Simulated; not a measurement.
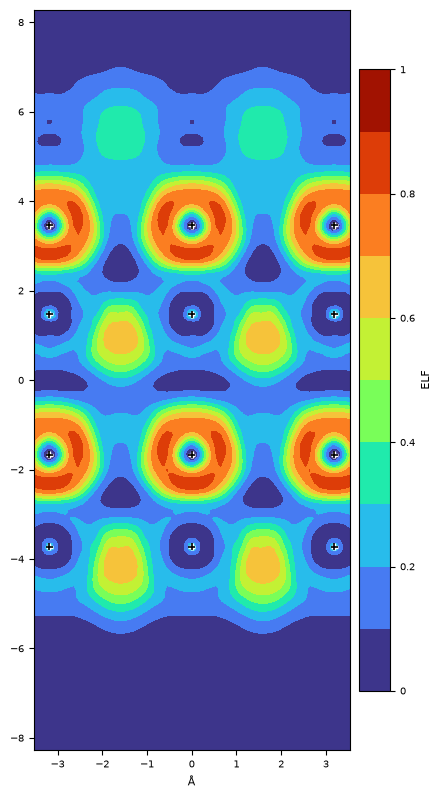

The electron localisation function on a plane through atoms (crosses mark nuclei in the plane).

Theory: DFT PBEsol, scalar-relativistic, plane waves, PAW.

Candidates:
A. GaN (slab), a = 3.18 Å, b = 3.18 Å, c = 34.25 Å, α = 90.00°, β = 90.00°, γ = 120.00°. Not relaxed (largest force component 0.8 eV/Å).
B. Sn$_{4}$S$_{4}$Cl (slab), a = 4.06 Å, b = 5.74 Å, c = 25.09 Å, α = 90.00°, β = 90.00°, γ = 90.00°. Not relaxed (largest force component 1.2 eV/Å); spin-polarised.

Which system is this?

Answer. Candidate A: GaN on the (100) plane of the calculation cell, a cut from vacuum to vacuum, which holds Ga and N. Ga–N (1.99 Å): the ELF peaks at about 0.85 in the valence shell of N, 0.7 Å from its nucleus, and is about 0.45 at the midpoint. Ga–N (2.07 Å): the ELF peaks at about 0.85 in the valence shell of N, 0.7 Å from its nucleus, and is about 0.40 at the midpoint.

Of two timed runs behind this (PBEsol single point; inputs of 8 to 9 atoms), the shorter needed 11 s of wall time and the longer 80 s, on 4 threads of Intel Xeon Platinum 8259CL (Skylake/Cascade Lake). The hosts were shared, and the program was a development build.
